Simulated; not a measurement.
```yaml
crystal:
  lattice:
    - [3.87167, 0.00000, 0.00000]
    - [-1.93584, 3.35297, 0.00000]
    - [0.00000, 0.00000, 7.38937]
  atoms:
    - { symbol: Sn, position: [0.00000, 0.00000, 0.00000] }
    - { symbol: Se, position: [0.66667, 0.33333, 0.78417] }
    - { symbol: Se, position: [0.33333, 0.66667, 0.21583] }
```

Space group P-3m1; a structure from a database of computed crystals, not necessarily the ambient phase; changed on purpose from its base cell (strain along c alone, the other axes held, atoms relaxed: +6.0 %).

Theory: DFT PBE, scalar-relativistic, plane waves, PAW.

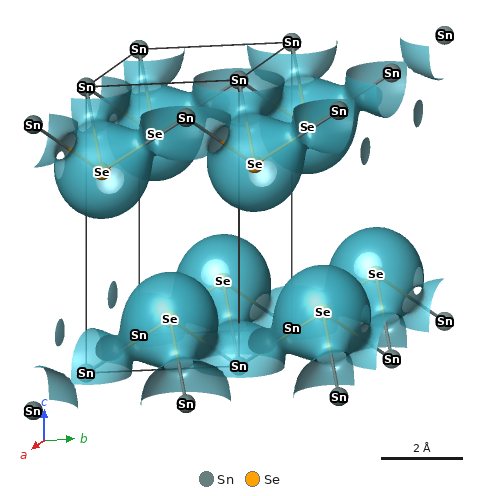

SnSe₂. Isosurface of the valence electron density at 0.3 e/Å³ (cyan), seen slightly off an axis. Sticks mark near contacts.

Core electrons are frozen (PAW), and the valence fields are smoothed inside the atomic spheres.

### How is the density connected at this value?

At this value the density is joined into sheets; it holds about 85 % of the electrons treated as valence (semicore included). It bridges the shortest Sn–Se (2.75 Å) contacts, where the density stays above the isovalue. On the grid the lowest density along these lines, outside the cores, is 0.36 e/Å³ (Sn–Se, 2.75 Å).

### Does the calculation make it a metal, or give it a gap?

It is gapped, with a Kohn–Sham gap of 0.73 eV on the k-point mesh, an upper bound to the gap of this method.

Time and hardware: the PBE relaxation behind this (3 atoms in its input) needed 30 s (wall time) on one thread of Intel Xeon Platinum 8488C (Sapphire Rapids), with a peak memory of 0.51 GiB. The command was `dft run input.yaml --threads 1 --pin off --max-ram 2560MiB --backend cpu --events-out ev --progress --plain --runs-dir out`. The host was shared with other jobs. The program was a development build.
